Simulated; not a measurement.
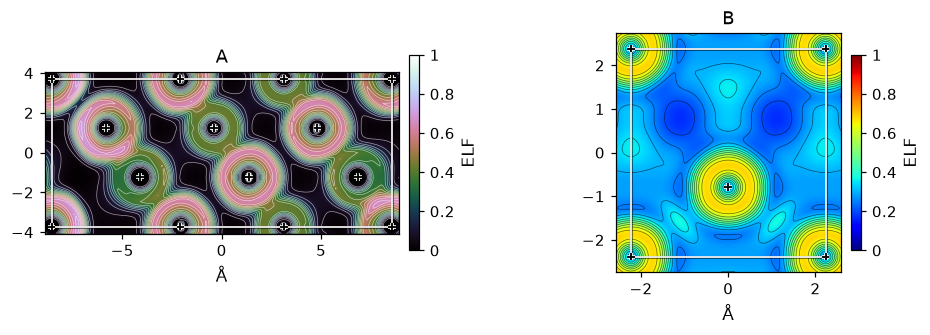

The electron localisation function of 2 systems, each on a plane through atoms (crosses mark nuclei in the plane).

Level of theory: Kohn-Sham DFT of a periodic cell, RPBE, built-in PAW.

System 1: Ir, the (110) plane of the conventional cell. Space group P6₃/mmc; a cell that goes back to a database of computed crystals (as listed there, or changed since), not necessarily the ambient phase; computed pressure about 3 GPa in this cell.

```cif
data_structure
_symmetry_space_group_name_H-M 'P 1'
_symmetry_Int_Tables_number 1
_cell_length_a 2.7514
_cell_length_b 2.7514
_cell_length_c 4.4623
_cell_angle_alpha 90.000
_cell_angle_beta 90.000
_cell_angle_gamma 120.000
_cell_volume 29.25
loop_
_atom_site_label
_atom_site_type_symbol
_atom_site_fract_x
_atom_site_fract_y
_atom_site_fract_z
_atom_site_occupancy
Ir1 Ir 0.33333 0.66667 0.25000 1
Ir2 Ir 0.66667 0.33333 0.75000 1
```

System 2: Ge$_{2}$Sb$_{2}$Te$_{5}$, the (110) plane of the conventional cell. Space group P-3m1; a cell that goes back to a database of computed crystals (as listed there, or changed since), not necessarily the ambient phase.

```cif
data_structure
_symmetry_space_group_name_H-M 'P 1'
_symmetry_Int_Tables_number 1
_cell_length_a 4.2941
_cell_length_b 4.2941
_cell_length_c 17.1013
_cell_angle_alpha 90.000
_cell_angle_beta 90.000
_cell_angle_gamma 120.000
_cell_volume 273.09
loop_
_atom_site_label
_atom_site_type_symbol
_atom_site_fract_x
_atom_site_fract_y
_atom_site_fract_z
_atom_site_occupancy
Te1 Te 0.66667 0.33333 0.41989 1
Te2 Te 0.33333 0.66667 0.58011 1
Te3 Te 0.33333 0.66667 0.20154 1
Te4 Te 0.66667 0.33333 0.79846 1
Te5 Te 0.00000 0.00000 0.00000 1
Sb1 Sb 0.00000 0.00000 0.32007 1
Sb2 Sb 0.00000 0.00000 0.67993 1
Ge1 Ge 0.66667 0.33333 0.10290 1
Ge2 Ge 0.33333 0.66667 0.89710 1
```

Q: Which map belongs to which system?

A: Panel A is system 2, Ge$_{2}$Sb$_{2}$Te$_{5}$: the plane holds Te, Sb and Ge. Ge–Te (3.00 Å): the ELF peaks at about 0.65 in the valence shell of Te, 1.3 Å from its nucleus, and is about 0.55 at the midpoint. Panel B is system 1, Ir: the plane holds Ir. Ir–Ir (2.74 Å): the ELF is about 0.40 at the midpoint.

Run times: of two timed runs behind this (RPBE band structure; inputs of 2 to 9 atoms), the shorter needed 2.1 s of wall time and the longer 25 s, on 2 to 4 threads of Arm Neoverse V2. Launch command of the longer: `dft run input.yaml --threads 4 --pin off --max-ram 11264MiB --backend cpu --events-out ev --progress --plain --runs-dir out`. The hosts were shared, so the times are rough. The program was a development build.
